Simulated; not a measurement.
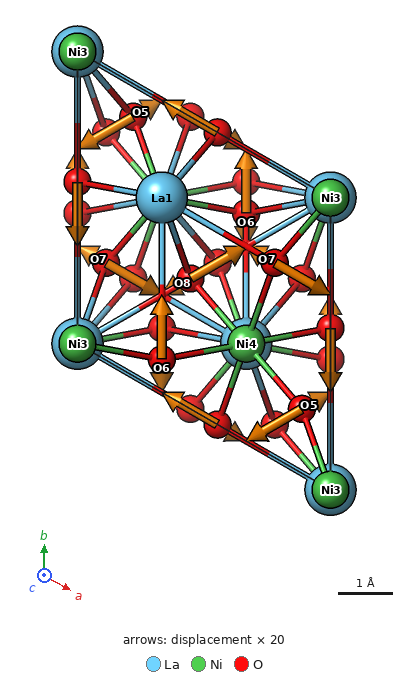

This is a relaxation of a crystal of LaNiO$_{3}$ (set up in R-3c) (coarse preliminary run). The starting structure is drawn; orange arrows show the displacements (the part carried along by the change of the cell is left out), 20 times their true length.

A ball-and-stick model of the conventional cell (3 times the calculation's cell), seen along the c axis. Lengths and directions refer to the drawn axes.

Level of theory: DFT LDA, scalar-relativistic, plane waves, PAW.

The input:
```yaml
crystal:
  lattice:
    - [2.72728549, 1.57459901, 4.36382381]
    - [-2.72728549, 1.57459901, 4.36382381]
    - [0.0, -3.14919802, 4.36382381]
  atoms:
    - { symbol: La, position: [0.25, 0.25, 0.25] }
    - { symbol: La, position: [0.75, 0.75, 0.75] }
    - { symbol: Ni, position: [1.0, 0.0, 0.0], spin: 0.19 }
    - { symbol: Ni, position: [0.5, 0.5, 0.5], spin: 0.19 }
    - { symbol: O, position: [0.80371717, 0.25, 0.69628283] }
    - { symbol: O, position: [0.25, 0.69628283, 0.80371717] }
    - { symbol: O, position: [0.69628283, 0.80371717, 0.25] }
    - { symbol: O, position: [0.19628283, 0.75, 0.30371717] }
    - { symbol: O, position: [0.30371717, 0.19628283, 0.75] }
    - { symbol: O, position: [0.75, 0.30371717, 0.19628283] }
basis:
  ecutwfc: 420
kpoints:
  mp_grid: { grid: [6, 6, 6] }
hamiltonian:
  xc: lda
scf:
  occupations: { method: gaussian, width: 0.1 }
output:
  forces: true
  stress: true
  eigenvalues: true
  populations: true
magnetization:
  spin_polarized: true
relax:
  adjacent_minimum: "off"
  f_tol: 0.05
  max_steps: 80
  cell: { stress_tol: 0.5 }
```

Run as
```bash
dft run input.yaml --threads 8 --pin off --max-ram 20480MiB --backend cpu --events-out ev --progress --plain --runs-dir out
```

**Which element moves most?**

Oxygen: up to 0.061 Å, against 0.000 Å for lanthanum.

**What did the optimiser do to the structure, and how much energy did it gain?**

The largest moves relative to the cell, 0.061 Å, are those of O5, O6, O7, O8, O9 and O10. O5 goes along [−1 −1 0]. La and Ni stay in place. The drawn cell changes as follows: a = b 5.455 → 5.344 Å (−2.0 %), c 13.091 → 12.844 Å (−1.9 %); the volume changes by −5.8 %. Among the contacts that change: La1–O5 3.020 → 2.898 Å, La1–Ni3 3.333 → 3.266 Å, La1–Ni3 (another image) 3.273 → 3.211 Å, La1–O10 2.707 → 2.648 Å. Among the angles between lasting bonds that change: Ni3–O6–Ni4 162.6° → 166.3°, La2–O6–La2 167.6° → 170.2°. The space group stays R-3c (No. 167). Over 5 accepted moves (7 points after the start) the energy falls by 23.9 meV per atom. Largest force component: 0.048 eV/Å at the start, 0.0014 eV/Å at the end. The pressure goes from −10.64 to 0.02 GPa. At 2 points the geometry stayed and the basis and grid were re-selected for the new cell (energy shift of 2.8 meV per atom at most each time). The program noted that the starting moments weren't kept.

Timing: a run of the LDA cell relaxation behind this (10 atoms in its input) needed 19 s on 8 threads of AMD EPYC 9R45 (Zen 5), with a peak memory of 0.92 GiB. The host was shared, and the program was a development build.
